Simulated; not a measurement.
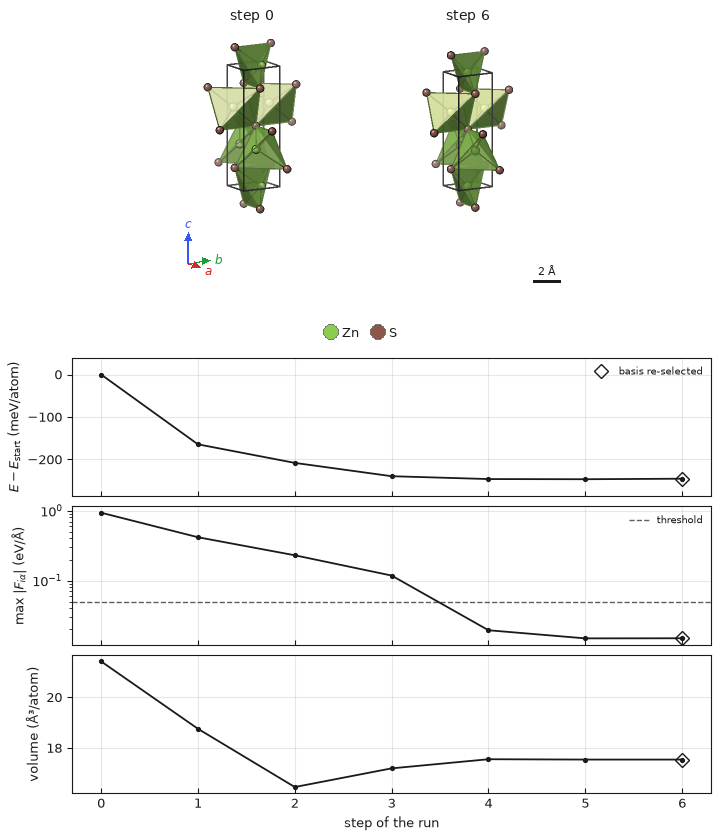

First and last geometry of a relaxation of a crystal of ZnS (a generated structure, set up in P3_221) (coarse preliminary run), with the history of the run. A polyhedral model of the cell of the calculation, seen slightly off an axis.

Case: Hg → Zn, Te → S on all its sites, cell and atoms relaxed.

All numbers below come from an electronic-structure code, DFT PBE+D3(BJ), scalar-relativistic, plane waves, PAW. Set-up: plane-wave cutoff 420 eV; k-point mesh 6 × 6 × 2; occupations gaussian; smearing width 0.1 eV; no spin polarisation; cell and atoms relaxed; force threshold 0.05 eV/Å; at most 60 steps.

**Did the run converge, and what did it change?**

It converged. After 5 accepted moves (6 points after the start) the energy has fallen by 245 meV per atom. The largest force component goes from 0.94 to 0.015 eV/Å. The pressure goes from −11.21 to −0.03 GPa. At 1 point the geometry stayed and the basis and grid were re-selected for the new cell (energy shift of 1.2 meV per atom at most each time). The largest moves relative to the cell, 0.58 Å, are those of Zn atoms. Largest moves by element: Zn 0.58 Å, S 0.16 Å. The drawn cell changes as follows: a = b 4.031 → 3.756 Å (−6.8 %), c 9.132 → 8.613 Å (−5.7 %); the volume changes by −18.1 %. Among the contacts that change: S–Zn 2.786 → 2.360 Å, S–Zn 2.452 → 2.369 Å. Bond angles that change, for instance: S–Zn–S 165.5° → 132.6°, S–Zn–S 104.5° → 133.8°, Zn–S–Zn 105.3° → 133.7°. The space group, which depends on the tolerance, stays P3_221 (No. 154).

| step | E − E(0), meV/atom | largest force component, eV/Å | pressure, GPa | volume, Å³/atom | note |
| --- | --- | --- | --- | --- | --- |
| 0 | 0.00 | 0.9359 | -11.21 | 21.414 |  |
| 1 | -164.42 | 0.4170 | -5.72 | 18.757 |  |
| 2 | -208.13 | 0.2300 | 4.50 | 16.460 |  |
| 3 | -239.49 | 0.1179 | 1.43 | 17.197 |  |
| 4 | -246.21 | 0.0194 | -0.18 | 17.556 |  |
| 5 | -246.60 | 0.0149 | -0.01 | 17.543 |  |
| 6 | -245.39 | 0.0149 | -0.03 | 17.543 | same geometry, new basis |

Timing: the PBE+D3(BJ) cell relaxation behind this (6 atoms in its input) took 21 s (wall time) on one thread of Intel Xeon 6975P-C (Granite Rapids), with a peak memory of 0.42 GiB. Command: `dft run input.yaml --threads 1 --pin off --max-ram 2560MiB --backend cpu --events-out ev --progress --plain --runs-dir out`. The host was shared with other jobs. The program was a development build.
